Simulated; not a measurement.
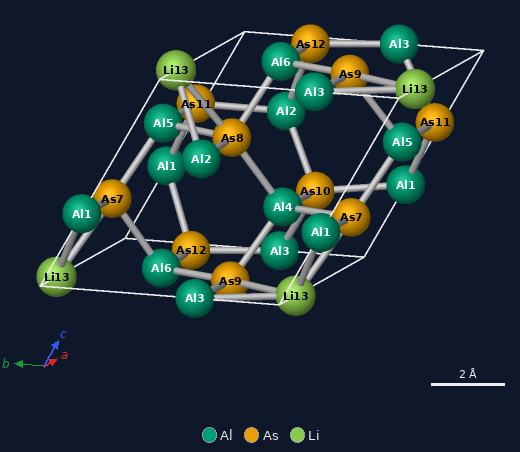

**Figure 1.** The input geometry (ball-and-stick view of the cell of the calculation, seen at an oblique angle; atoms are numbered from 1 in the order of the input).

**LiAl₆As₆: nudged elastic band (part 1 of 2)**

- system: LiAl₆As₆ (defect cell, 13 atoms in the cell)
- method: DFT PBE, scalar-relativistic, plane waves, PAW, no spin polarisation

The structure derives from a Materials Project entry. It belongs to a series of runs on one base structure; here: climbing-image band for the jump of Li by 3.32 A. Figures and captions count atoms from 1; the log counts them from 0 in places.

### Output
```
Warning: neb: disabling space-group detection — the band's intermediate images generally break the endpoint symmetry, so no spatial operation reduces the k-mesh or symmetrises the density, except that a semilocal band can use its path's symmetry ahead of convergence; time reversal is kept, so that k and −k are solved as one point where they differ and the mesh holds both, and exact exchange and, on two spinor components, a DFT+U term hold to it where the run has them: on two components no moment then forms, and a state that bears one, which a typed moment (crystal.atoms[].spin; refused beside efield: under a hybrid functional) reaches, can lie lower, under hf by electronvolts; crystal.symmetry.detect: false (a key that needs symmetry detection or time reversal refuses this as the deck is read) with time_reversal: false beside it drops time reversal too
Engine: dft, x86_64-unknown-linux-gnu
Pseudopotentials: kind: paw
Pseudopotential: Al, paw, valence charge 3, recommended cutoff 420 eV (normal), Al.paw
Pseudopotential: As, paw, valence charge 15, recommended cutoff 420 eV (normal), As.paw
Pseudopotential: Li, paw, valence charge 3, recommended cutoff 420 eV (normal), Li.paw
Functional definition: PBE
  parameter kappa = 0.804
  parameter beta = 0.06672455060314922
  exchange = pbe_x(kappa = kappa, mu = beta*pi^2/3)
  correlation = pbe_c(beta = beta)
parallel-image band execution: 2 concurrent image workers
NEB image 0
Crystal: 13 atoms, lattice volume = 281.848 Å³
Basis set: ecut = 420 eV, 5477 PW (Γ), exchange–correlation on 90×96×96 points (8 copies of the dense FFT grid, shifted against one another)
Bands: 69, of which v1, the nominal top of the filled ones, is band 56 counted from 1 (55 counted from 0)
Symmetry: 1 space group operations
k-points: 9 of 18 (time reversal used)
Non-local potential: Al, projectors of the file, l = 0: 2, l = 1: 2, l = 2: 1
Non-local potential: As, projectors of the file, l = 0: 2, l = 1: 2, l = 2: 3, l = 3: 1
Non-local potential: Li, projectors of the file, l = 0: 3, l = 1: 2, l = 2: 1
PAW form: soft (Blöchl's): semilocal exchange-correlation on the pseudo side does not see the compensation charge
PAW one-centre angular grid: Al, 110 points (default); XC on 64 Gauss nodes
PAW one-centre angular grid: As, 590 points (default); XC on 64 Gauss nodes
PAW one-centre angular grid: Li, 110 points (default); XC on 64 Gauss nodes
Initial density: superposition of atomic densities (neutral atoms: chi_scale 0, normalization atom), corrected by the library's trained network
Initial wavefunctions: pseudopotential atomic-orbital guess
Functional: x = pbe(κ = 0.804, μ = 0.2195149727645171), c = pbe(β = 0.06672455060314922)
SCF iter   1: F=—  HF=-32571.669774 eV  |F-HF|=—  |Δ(HF+E_count)|=         —  Δρ=3.73e-3  dr2=7.69e-2  ethr=1.77e-3  ⟨swp⟩=7.6  Hψ=2679  notcnv=0
preconditioner: auto → LDOS  [insulator: Δε(μ)=0.032 eV  Ē_g=8.262 eV  σ=0.020 eV  W_gap=0.66  n_scr=70 (ndim 8)  ℏωp=15.5 eV  f_vac=0.013  D(μ)=13.63/eV (n_scr^D=132)  ε∞_Penn≈4.5  β→1.0]
SCF iter   2: F=—  HF=-32571.639765 eV  |F-HF|=—  |Δ(HF+E_count)|=   3.00e-2  Δρ=1.42e-3  dr2=6.54e-3  ethr=6.92e-5  ⟨swp⟩=3.0  Hψ=1005  notcnv=0  defer=66
SCF iter   3: F=—  HF=-32571.647949 eV  |F-HF|=—  |Δ(HF+E_count)|=   8.18e-3  Δρ=7.39e-4  dr2=3.17e-3  ethr=5.89e-6  ⟨swp⟩=2.1  Hψ=1075  notcnv=0  defer=66
SCF iter   4: F=—  HF=-32571.648173 eV  |F-HF|=—  |Δ(HF+E_count)|=   2.24e-4  Δρ=3.26e-4  dr2=5.34e-4  ethr=2.85e-6  ⟨swp⟩=2.0  Hψ=792  notcnv=0  defer=66
SCF iter   5: F=—  HF=-32571.648490 eV  |F-HF|=—  |Δ(HF+E_count)|=   3.17e-4  Δρ=1.50e-4  dr2=1.58e-4  ethr=4.81e-7  ⟨swp⟩=2.1  Hψ=806  notcnv=0  defer=66
SCF iter   6: F=—  HF=-32571.648577 eV  |F-HF|=—  |Δ(HF+E_count)|=   8.71e-5  Δρ=7.88e-5  dr2=6.94e-5  ethr=1.42e-7  ⟨swp⟩=2.0  Hψ=1048  notcnv=0  defer=66
SCF iter   7: F=—  HF=-32571.648457 eV  |F-HF|=—  |Δ(HF+E_count)|=   1.21e-4  Δρ=4.39e-5  dr2=2.85e-5  ethr=6.25e-8  ⟨swp⟩=2.0  Hψ=1048  notcnv=0  defer=66
SCF iter   8: F=—  HF=-32571.648457 eV  |F-HF|=—  |Δ(HF+E_count)|=   3.21e-7  Δρ=2.72e-5  dr2=1.10e-5  ethr=2.57e-8  ⟨swp⟩=2.0  Hψ=708  notcnv=0  defer=66
SCF iter   9: F=—  HF=-32571.648455 eV  |F-HF|=—  |Δ(HF+E_count)|=   1.17e-6  Δρ=1.32e-5  dr2=1.06e-6  ethr=9.94e-9  ⟨swp⟩=2.0  Hψ=703  notcnv=0  defer=66
SCF iter  10: F=—  HF=-32571.648456 eV  |F-HF|=—  |Δ(HF+E_count)|=   1.10e-6  Δρ=4.98e-6  dr2=1.34e-7  ethr=9.57e-10  ⟨swp⟩=2.0  Hψ=777  notcnv=0  defer=66
SCF iter  11: F=-32571.648457 eV  HF=-32571.648457 eV  |F-HF|=6.15e-9  |Δ(HF+E_count)|=   1.06e-7  Δρ=1.36e-6  dr2=1.07e-8  ethr=9.01e-11  ⟨swp⟩=4.0  Hψ=1828  notcnv=0
SCF 1 converged in 11 iterations: F = -32571.648457 eV  dr2 = 1.07e-8
  greatest PAW one-centre occupation: 1.000 electrons in one spin orbital (limit 2), on the Li atom at site 12 (counted from 0), in its partial waves of l = 0
NSCF: frozen V_eff on 9 k-points
NEB image 6
SCF iter   1: F=—  HF=-32571.669577 eV  |F-HF|=—  |Δ(HF+E_count)|=         —  Δρ=3.73e-3  dr2=7.69e-2  ethr=1.77e-3  ⟨swp⟩=7.6  Hψ=2680  notcnv=0
preconditioner: auto → LDOS  [insulator: Δε(μ)=0.032 eV  Ē_g=8.262 eV  σ=0.020 eV  W_gap=0.66  n_scr=70 (ndim 8)  ℏωp=15.5 eV  f_vac=0.013  D(μ)=13.62/eV (n_scr^D=132)  ε∞_Penn≈4.5  β→1.0]
SCF iter   2: F=—  HF=-32571.639598 eV  |F-HF|=—  |Δ(HF+E_count)|=   3.00e-2  Δρ=1.42e-3  dr2=6.74e-3  ethr=6.92e-5  ⟨swp⟩=3.0  Hψ=1005  notcnv=0  defer=66
SCF iter   3: F=—  HF=-32571.647738 eV  |F-HF|=—  |Δ(HF+E_count)|=   8.14e-3  Δρ=7.52e-4  dr2=3.30e-3  ethr=6.07e-6  ⟨swp⟩=2.1  Hψ=1067  notcnv=0  defer=66
SCF iter   4: F=—  HF=-32571.647970 eV  |F-HF|=—  |Δ(HF+E_count)|=   2.32e-4  Δρ=3.33e-4  dr2=5.68e-4  ethr=2.97e-6  ⟨swp⟩=2.0  Hψ=795  notcnv=0  defer=66
SCF iter   5: F=—  HF=-32571.648314 eV  |F-HF|=—  |Δ(HF+E_count)|=   3.44e-4  Δρ=1.54e-4  dr2=1.69e-4  ethr=5.12e-7  ⟨swp⟩=2.1  Hψ=809  notcnv=0  defer=66
SCF iter   6: F=—  HF=-32571.648410 eV  |F-HF|=—  |Δ(HF+E_count)|=   9.59e-5  Δρ=8.13e-5  dr2=7.48e-5  ethr=1.52e-7  ⟨swp⟩=2.0  Hψ=1048  notcnv=0  defer=66
SCF iter   7: F=—  HF=-32571.648457 eV  |F-HF|=—  |Δ(HF+E_count)|=   4.69e-5  Δρ=4.59e-5  dr2=3.06e-5  ethr=6.74e-8  ⟨swp⟩=2.0  Hψ=1048  notcnv=0  defer=66
SCF iter   8: F=—  HF=-32571.648457 eV  |F-HF|=—  |Δ(HF+E_count)|=   1.26e-8  Δρ=2.88e-5  dr2=1.20e-5  ethr=2.75e-8  ⟨swp⟩=2.0  Hψ=697  notcnv=0  defer=66
SCF iter   9: F=—  HF=-32571.648455 eV  |F-HF|=—  |Δ(HF+E_count)|=   1.51e-6  Δρ=1.41e-5  dr2=1.33e-6  ethr=1.08e-8  ⟨swp⟩=2.0  Hψ=709  notcnv=0  defer=66
SCF iter  10: F=—  HF=-32571.648456 eV  |F-HF|=—  |Δ(HF+E_count)|=   1.31e-6  Δρ=5.21e-6  dr2=1.19e-7  ethr=1.20e-9  ⟨swp⟩=2.0  Hψ=777  notcnv=0  defer=66
SCF iter  11: F=-32571.648457 eV  HF=-32571.648457 eV  |F-HF|=1.03e-8  |Δ(HF+E_count)|=   1.81e-7  Δρ=1.37e-6  dr2=9.52e-9  ethr=9.01e-11  ⟨swp⟩=4.0  Hψ=1851  notcnv=0
SCF 2 converged in 11 iterations: F = -32571.648457 eV  dr2 = 9.52e-9
[... from here on the iterations of each SCF are left out, up to the last one ...]
NSCF: frozen V_eff on 9 k-points
WARN: NEB end point (image 0): max|allowed force component| = 6.781e-2 eV/Å (the criterion of neb.relax_end_points is 1.000e-2). That is over neb.f_tol: it is no minimum, so the barrier can be far off. Relax it first
WARN: NEB end point (image 6): max|allowed force component| = 6.781e-2 eV/Å (the criterion of neb.relax_end_points is 1.000e-2). That is over neb.f_tol: it is no minimum, so the barrier can be far off. Relax it first
NEB image 1
preconditioner: auto → LDOS  [insulator: Δε(μ)=0.084 eV  Ē_g=8.273 eV  σ=0.020 eV  W_gap=0.56  n_scr=70 (ndim 8)  ℏωp=15.5 eV  f_vac=0.013  D(μ)=8.33/eV (n_scr^D=70)  ε∞_Penn≈4.5  β→1.0]
SCF 3 converged in 10 iterations: F = -32571.469259 eV  dr2 = 6.25e-8
NEB image 2
preconditioner: auto → LDOS  [insulator: Δε(μ)=0.088 eV  Ē_g=8.284 eV  σ=0.020 eV  W_gap=0.51  n_scr=70 (ndim 8)  ℏωp=15.5 eV  f_vac=0.013  D(μ)=6.72/eV (n_scr^D=46)  ε∞_Penn≈4.5  β→1.0]
SCF 4 converged in 9 iterations: F = -32571.066439 eV  dr2 = 1.71e-8
NEB image 3
preconditioner: auto → LDOS  [insulator: Δε(μ)=0.056 eV  Ē_g=8.294 eV  σ=0.020 eV  W_gap=0.50  n_scr=70 (ndim 8)  ℏωp=15.5 eV  f_vac=0.013  D(μ)=6.29/eV (n_scr^D=28)  ε∞_Penn≈4.5  β→1.0]
SCF 5 converged in 9 iterations: F = -32570.835551 eV  dr2 = 8.12e-8
NEB image 4
preconditioner: auto → LDOS  [insulator: Δε(μ)=0.054 eV  Ē_g=8.296 eV  σ=0.020 eV  W_gap=0.50  n_scr=70 (ndim 8)  ℏωp=15.5 eV  f_vac=0.012  D(μ)=6.30/eV (n_scr^D=28)  ε∞_Penn≈4.5  β→1.0]
SCF 6 converged in 9 iterations: F = -32571.065465 eV  dr2 = 1.64e-8
NEB image 5
preconditioner: auto → LDOS  [insulator: Δε(μ)=0.078 eV  Ē_g=8.281 eV  σ=0.020 eV  W_gap=0.50  n_scr=70 (ndim 8)  ℏωp=15.5 eV  f_vac=0.013  D(μ)=6.40/eV (n_scr^D=28)  ε∞_Penn≈4.5  β→1.0]
SCF 7 converged in 9 iterations: F = -32571.485526 eV  dr2 = 3.22e-8
NEB iter   1: max|band force component| = 1.001e0 eV/Å  barrier→ = 0.8129 eV  barrier← = 0.8129 eV  Δτ_max = 0.0811 Å  (68 SCF iters)
NEB image 1
Initial density: handed on by an earlier stage of this run
Initial wavefunctions: those handed on with the density
preconditioner: auto → Resta (q_TF=auto, 2.336 Å⁻¹)  ε∞=4.5  [insulator: Δε(μ)=0.050 eV  Ē_g=8.296 eV  σ=0.020 eV  W_gap=0.76  n_scr=70 (ndim 8)  ℏωp=15.5 eV  f_vac=0.009  D(μ)=12.13/eV (n_scr^D=94)  ε∞_Penn≈4.5]
SCF 8 converged in 7 iterations: F = -32571.522138 eV  dr2 = 2.44e-8
NEB image 2
preconditioner: auto → Resta (q_TF=auto, 2.336 Å⁻¹)  ε∞=4.4  [insulator: Δε(μ)=0.077 eV  Ē_g=8.339 eV  σ=0.020 eV  W_gap=0.51  n_scr=70 (ndim 8)  ℏωp=15.5 eV  f_vac=0.008  D(μ)=23.44/eV (n_scr^D=278)  ε∞_Penn≈4.4]
preconditioner: auto → Kerker (q_TF=auto, 2.336 Å⁻¹)  [metal: Δε(μ)=0.004 eV  Ē_g=8.325 eV  σ=0.020 eV  W_gap=0.10  n_scr=70 (ndim 8)  ℏωp=15.5 eV  f_vac=0.009  D(μ)=21.69/eV (n_scr^D=240)]
SCF 9 converged in 8 iterations: F = -32571.218710 eV  dr2 = 4.80e-8
NEB image 3
preconditioner: auto → Resta (q_TF=auto, 2.336 Å⁻¹)  ε∞=4.5  [insulator: Δε(μ)=0.026 eV  Ē_g=8.325 eV  σ=0.020 eV  W_gap=0.61  n_scr=70 (ndim 8)  ℏωp=15.5 eV  f_vac=0.008  D(μ)=13.60/eV (n_scr^D=132)  ε∞_Penn≈4.5]
preconditioner: auto → Kerker (q_TF=auto, 2.336 Å⁻¹)  [metal: Δε(μ)=0.008 eV  Ē_g=8.325 eV  σ=0.020 eV  W_gap=0.22  n_scr=70 (ndim 8)  ℏωp=15.5 eV  f_vac=0.007  D(μ)=18.40/eV (n_scr^D=198)]
SCF 10 converged in 9 iterations: F = -32571.043948 eV  dr2 = 6.00e-8
NEB image 4
preconditioner: auto → Resta (q_TF=auto, 2.336 Å⁻¹)  ε∞=4.4  [insulator: Δε(μ)=0.073 eV  Ē_g=8.342 eV  σ=0.020 eV  W_gap=0.75  n_scr=70 (ndim 8)  ℏωp=15.5 eV  f_vac=0.008  D(μ)=9.99/eV (n_scr^D=70)  ε∞_Penn≈4.4]
SCF 11 converged in 7 iterations: F = -32571.236156 eV  dr2 = 3.31e-8
NEB image 5
preconditioner: auto → Resta (q_TF=auto, 2.336 Å⁻¹)  ε∞=4.5  [insulator: Δε(μ)=0.046 eV  Ē_g=8.324 eV  σ=0.020 eV  W_gap=0.58  n_scr=70 (ndim 8)  ℏωp=15.5 eV  f_vac=0.009  D(μ)=8.94/eV (n_scr^D=70)  ε∞_Penn≈4.5]
SCF 12 converged in 7 iterations: F = -32571.539368 eV  dr2 = 7.22e-9
NEB iter   2: max|band force component| = 3.374e-1 eV/Å  barrier→ = 0.6045 eV  barrier← = 0.6045 eV  CI = image 3  Δτ_max = 0.0344 Å  (38 SCF iters)
[... from here on the SCF iterations and repeated set-up lines of each step are left out, up to the last step ...]
NEB image 1
SCF 13 converged in 6 iterations: F = -32571.524074 eV  dr2 = 2.12e-8
NEB image 2
SCF 14 converged in 7 iterations: F = -32571.236810 eV  dr2 = 2.59e-8
NEB image 3
SCF 15 converged in 7 iterations: F = -32571.067583 eV  dr2 = 1.32e-8
NEB image 4
SCF 16 converged in 6 iterations: F = -32571.244239 eV  dr2 = 1.74e-8
NEB image 5
SCF 17 converged in 5 iterations: F = -32571.540381 eV  dr2 = 4.81e-8
NEB iter   3: max|band force component| = 9.557e-2 eV/Å  barrier→ = 0.5809 eV  barrier← = 0.5809 eV  CI = image 3  Δτ_max = 0.0298 Å  (31 SCF iters)
NEB image 1
SCF 18 converged in 6 iterations: F = -32571.521020 eV  dr2 = 1.74e-8
NEB image 2
SCF 19 converged in 7 iterations: F = -32571.231747 eV  dr2 = 1.72e-8
NEB image 3
SCF 20 converged in 5 iterations: F = -32571.070152 eV  dr2 = 4.11e-8
NEB image 4
SCF 21 converged in 4 iterations: F = -32571.248409 eV  dr2 = 3.41e-8
NEB image 5
SCF 22 converged in 4 iterations: F = -32571.542214 eV  dr2 = 1.00e-8
NEB iter   4: max|band force component| = 1.283e-1 eV/Å  barrier→ = 0.5783 eV  barrier← = 0.5783 eV  CI = image 3  Δτ_max = 0.0131 Å  (26 SCF iters)
NEB image 1
preconditioner: auto → Resta (q_TF=auto, 2.336 Å⁻¹)  ε∞=4.5  [insulator: Δε(μ)=0.027 eV  Ē_g=8.293 eV  σ=0.020 eV  W_gap=0.61  n_scr=70 (ndim 8)  ℏωp=15.5 eV  f_vac=0.008  D(μ)=17.31/eV (n_scr^D=186)  ε∞_Penn≈4.5]
SCF 23 converged in 4 iterations: F = -32571.522057 eV  dr2 = 8.19e-8
NEB image 2
preconditioner: auto → Resta (q_TF=auto, 2.336 Å⁻¹)  ε∞=4.5  [insulator: Δε(μ)=0.043 eV  Ē_g=8.310 eV  σ=0.020 eV  W_gap=0.69  n_scr=70 (ndim 8)  ℏωp=15.5 eV  f_vac=0.005  D(μ)=10.13/eV (n_scr^D=70)  ε∞_Penn≈4.5]
SCF 24 converged in 6 iterations: F = -32571.237718 eV  dr2 = 5.69e-8
NEB image 3
preconditioner: auto → Resta (q_TF=auto, 2.336 Å⁻¹)  ε∞=4.5  [insulator: Δε(μ)=0.091 eV  Ē_g=8.325 eV  σ=0.020 eV  W_gap=0.71  n_scr=70 (ndim 8)  ℏωp=15.5 eV  f_vac=0.005  D(μ)=9.91/eV (n_scr^D=70)  ε∞_Penn≈4.5]
SCF 25 converged in 4 iterations: F = -32571.070335 eV  dr2 = 4.45e-8
NEB image 4
preconditioner: auto → Resta (q_TF=auto, 2.336 Å⁻¹)  ε∞=4.4  [insulator: Δε(μ)=0.083 eV  Ē_g=8.342 eV  σ=0.020 eV  W_gap=0.74  n_scr=70 (ndim 8)  ℏωp=15.5 eV  f_vac=0.007  D(μ)=9.98/eV (n_scr^D=70)  ε∞_Penn≈4.4]
SCF 26 converged in 4 iterations: F = -32571.247734 eV  dr2 = 2.11e-8
NEB image 5
iter 1 solved again at ethr=1.91e-9 eV; its pass at ethr=3.10e-3 eV (dr2=2.12e-6 eV) is discarded
SCF iter   1: F=—  HF=-32571.542060 eV  |F-HF|=—  |Δ(HF+E_count)|=         —  Δρ=2.86e-5  dr2=2.33e-6  ethr=1.91e-9  ⟨swp⟩=2.9  Hψ=2024  notcnv=0
preconditioner: auto → Resta (q_TF=auto, 2.336 Å⁻¹)  ε∞=4.5  [insulator: Δε(μ)=0.042 eV  Ē_g=8.324 eV  σ=0.020 eV  W_gap=0.56  n_scr=70 (ndim 8)  ℏωp=15.5 eV  f_vac=0.009  D(μ)=8.66/eV (n_scr^D=70)  ε∞_Penn≈4.5]
SCF iter   2: F=—  HF=-32571.542136 eV  |F-HF|=—  |Δ(HF+E_count)|=   7.57e-5  Δρ=1.56e-5  dr2=5.11e-7  ethr=1.91e-9  ⟨swp⟩=2.0  Hψ=842  notcnv=0
SCF iter   3: F=-32571.542136 eV  HF=-32571.542136 eV  |F-HF|=6.72e-9  |Δ(HF+E_count)|=   4.12e-8  Δρ=3.26e-6  dr2=2.98e-8  ethr=9.01e-11  ⟨swp⟩=3.0  Hψ=1994  notcnv=0
SCF 27 converged in 3 iterations: F = -32571.542136 eV  dr2 = 2.98e-8
NEB image 1
NSCF: frozen V_eff on 9 k-points
NEB image 2
NSCF: frozen V_eff on 9 k-points
NEB image 4
NSCF: frozen V_eff on 9 k-points
NEB image 5
NSCF: frozen V_eff on 9 k-points
NEB image 3
NSCF: frozen V_eff on 9 k-points
the band table was solved once a step of the walk had ended and its energy, with any forces and stress, was formed, with the checks that follow a solve (2495 applications of the Hamiltonian). They found nothing against the state; the energy, forces and stress were not computed again (output.eigenvalues in the input reference)
NEB iter   5: max|band force component| = 1.495e-2 eV/Å  barrier→ = 0.5781 eV  barrier← = 0.5781 eV  CI = image 3  Δτ_max = 0.0000 Å  (21 SCF iters)
```

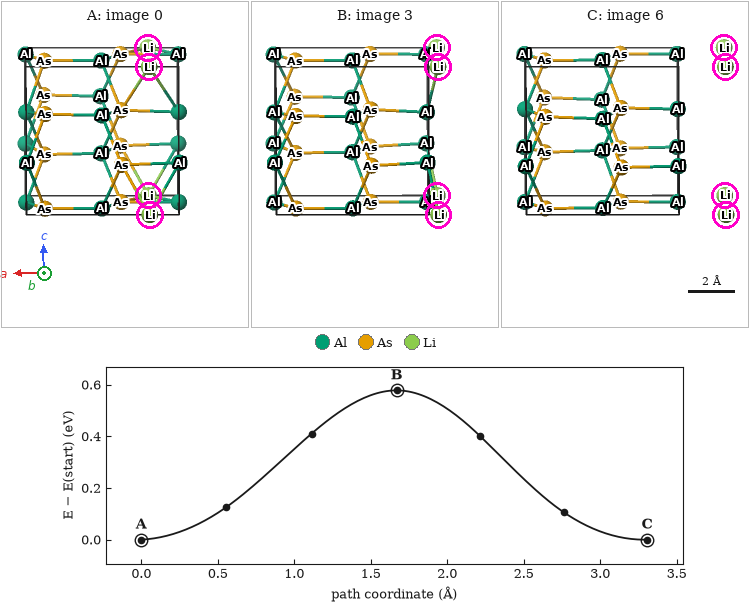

**Figure 2.** Images of the last band (counted from 0; ball-and-stick, simulation cell, seen at an oblique angle), with the moving atom and its periodic copies ringed, above the energy along the path; the line is a cubic interpolation that uses the forces. The highest image is number 3, 0.578 eV above the start and 0.578 eV above the end (the climbing image); start and end have the same energy. The path is 3.31 Å long, and Li13 moves most (3.32 Å). The band converged in 5 iterations.

```
SCF converged after 4 iterations
Free energy (F): -32571.070335 eV
Harris-Foulkes:  -32571.070335 eV  (|F-HF|=1.26e-8)
Internal energy: -32571.068345 eV  (E = F + TS)
E sigma→0 (E₀):  -32571.069340 eV
Entropy (-TS):   -0.001989 eV (-0.153 meV/atom)
Fermi energy:    8.070727 eV
--- Per-component energies (eV) ---
  E_band       = -1686.932756
  E_kinetic    = 782.632206
  E_local      = -12871.934455  (includes V_loc(G=0)·N_el)
  E_nonlocal   = -3992.355134
  E_hartree    = 6853.032915
  E_xc         = -725.247533
  E_vxc        = -664.432851  (∫ρ·V_xc dr)
  E_paw        = -13839.225079  (= ΣΔE_a)
  E_vpaw       = 1353.085102  (= ΣTr[D̂ρ^β])
  E_aug_tail   = 0.000055  (compensation charges beyond the density's cutoff)
  E_ewald      = -8777.971319
  E_smearing   = -0.001989  (= −TS)
  E_closure    = -0.000000  (closes the sum)
  Σ components = -32571.070335   (vs F -32571.070335, Δ=0.00e0)
--- Forces (eV/Å), atoms counted from 1 ---
  atom   1  Al    -0.00703185    -0.00363487     0.00002890
  atom   2  Al     0.00665778    -0.00428021     0.00000686
  atom   3  Al     0.00037048     0.00791170     0.00003013
  atom   4  Al    -0.00406167    -0.00400109     0.00114798
  atom   5  Al    -0.00143175     0.00551266     0.00113677
  atom   6  Al     0.00549073    -0.00150949     0.00113579
  atom   7  As    -0.00133076    -0.00543149     0.00243254
  atom   8  As     0.00537225     0.00156968     0.00245928
  atom   9  As    -0.00404026     0.00385822     0.00242978
  atom  10  As    -0.00190837    -0.00203025    -0.00340672
  atom  11  As    -0.00082090     0.00267120    -0.00339019
  atom  12  As     0.00273606    -0.00064380    -0.00340446
  atom  13  Li    -0.00000217     0.00000793    -0.00057187
  max |Σ_I F_I| component: 3.48e-5 eV/Å
--- Band table (eV; the first three rows and the last of 9) ---
```

Timing: a run of the PBE path search behind this (13 atoms in its input) needed 75 s (wall time) on 4 threads of Intel Xeon Platinum 8488C (Sapphire Rapids), with a peak memory of 1.3 GiB. Launch command: `dft run input.yaml --threads 4 --pin off --max-ram 8192MiB --backend cpu --events-out ev --progress --plain --runs-dir out`. The host was shared, and the program was a development build.
